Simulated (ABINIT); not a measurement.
This input was run:

```
ndtset 2

pp_dirpath "./"
pseudos "Ga.GGA_PBE-JTH.xml, P.GGA_PBE-JTH.xml, Al.GGA_PBE-JTH.xml"

acell 7.3047218594 7.3047218594 10.3096046043
rprim
     1.0000000000     0.0000000000     0.0000000000
     0.0000000000     1.0000000000     0.0000000000
     0.0000000000     0.0000000000     1.0000000000
ntypat 3
znucl 31 15 13
natom 4
typat 1 2 2 3
xred
     0.0000000000     0.0000000000     0.0000000000
     0.5000000000     0.0000000000     0.7496088000
     0.0000000000     0.5000000000     0.2503912000
     0.5000000000     0.5000000000     0.5000000000

ecut 20.0
pawecutdg 40.0
pawxcdev 0

ixc -116133

occopt 3
tsmear 0.05 eV

nstep 100

iomode 3
prtwf 0
prteig 0
prtebands 0
enunit 1
prtden1 1

kptopt1 1
ngkpt1 7 7 5
nshiftk1 1
shiftk1 0.0 0.0 0.0
nband1 17
tolvrs1 1.0e-9

iscf2 -2
getden2 1
nband2 23
nbdbuf2 4
tolwfr2 1.0e-11
kptopt2 -7
ndivsm2 5
prteig2 1
kptbounds2
     0.0000000000     0.0000000000     0.0000000000
     0.0000000000     0.5000000000     0.0000000000
     0.5000000000     0.5000000000     0.0000000000
     0.0000000000     0.0000000000     0.0000000000
     0.0000000000     0.0000000000     0.5000000000
     0.0000000000     0.5000000000     0.5000000000
     0.5000000000     0.5000000000     0.5000000000
     0.0000000000     0.0000000000     0.5000000000
```

System: AlGaP₂, space group P-4m2, 4 atoms in the cell.

Method: PBEsol, JTH PAW PBE v2.0, no spin polarisation, no spin-orbit coupling, 7×7×5 k mesh, 544 eV cutoff, Fermi-Dirac smearing of 0.05 eV (ABINIT 10.8.3 (patched build)).

Predict the main features of the band structure and density of states. The path is Γ–X–M–Γ–Z–R–A–Z.

A semiconductor. The gap along this path is 1.47 eV and indirect, from the valence-band top at Γ to the conduction-band bottom between M and Γ; the smallest direct gap is 1.55 eV, at Γ. At M the lowest conduction band lies only 0.01 eV higher. Two bands meet at the valence-band top at Γ: it is doubly degenerate (spin aside). The next level lies only 0.05 eV lower. The direct gaps are 3.85 eV at M, 3.57 eV at Z and 1.55 eV at Γ.

The PAW data sets were made with another functional. LDA, GGA and most meta-GGA functionals understate gaps. The cell comes from a database of computed structures, and whether it is the stable form of this composition wasn't checked.

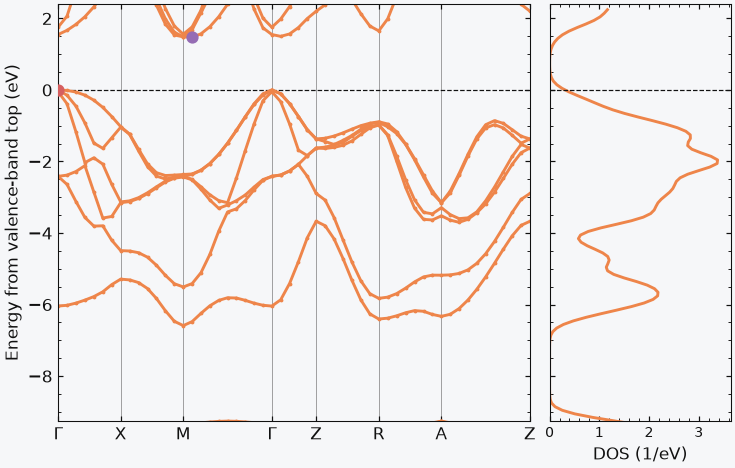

Band structure and density of states. Energies are counted from the top of the valence band. The path runs straight from each named point to the next. The DOS curve is built from the levels of the k mesh with Gaussians 0.55 eV wide, which also blur the band edges; ripples of that width can come from the mesh.

Cost: the PBEsol band structure behind this (4 atoms in its input) took 79 s of wall time on one thread of Arm Neoverse V2. The command was `abinit run.abi > log 2>&1`. The host was shared with other jobs, which can slow a run.
